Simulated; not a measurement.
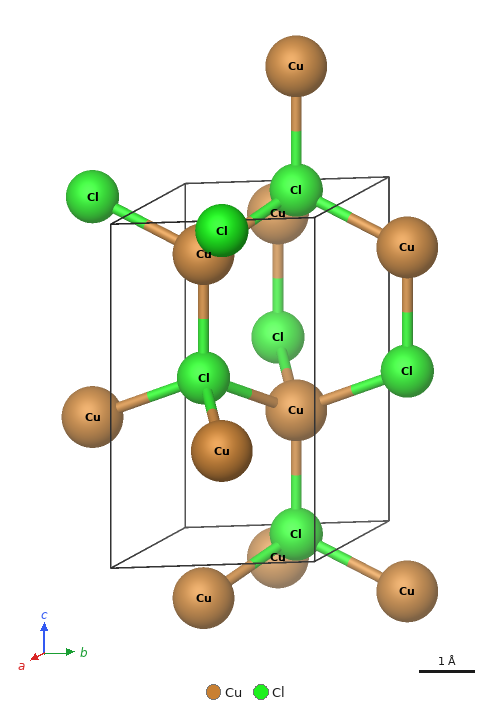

We look at a ball-and-stick model of the crystal slightly off an axis. Atoms at the boundary of the conventional unit cell (the box) are drawn once for each face, edge or corner they touch. Every bond is drawn to its end, so some atoms lie outside the box.

Cell constants: a = 3.761 Å, b = 3.761 Å, c = 6.419 Å, α = 90.00°, β = 90.00°, γ = 120.00°.

Pairs joined by sticks: Cl–Cu up to 2.91 Å (cut-off distances).

The composition is CuCl.

Space group?

P6_3mc (No. 186), with Cu on 2b and Cl on 2b.

Name the structure type.

Wurtzite.

Give the coordination environment of Cu.

Four Cl in a tetrahedral arrangement at about 2.3 Å.

Describe the connectivity.

The bonds build a three-dimensional framework.

The model was built from a structure listed in the Materials Project. It was relaxed with DFT PBE, scalar-relativistic, plane waves, PAW under a constraint or pressure on the cell, so some stress remains.

Timing: the PBE cell relaxation behind this (4 atoms in its input) took 1.8 min on one thread (processor not recorded). The program was a development build.
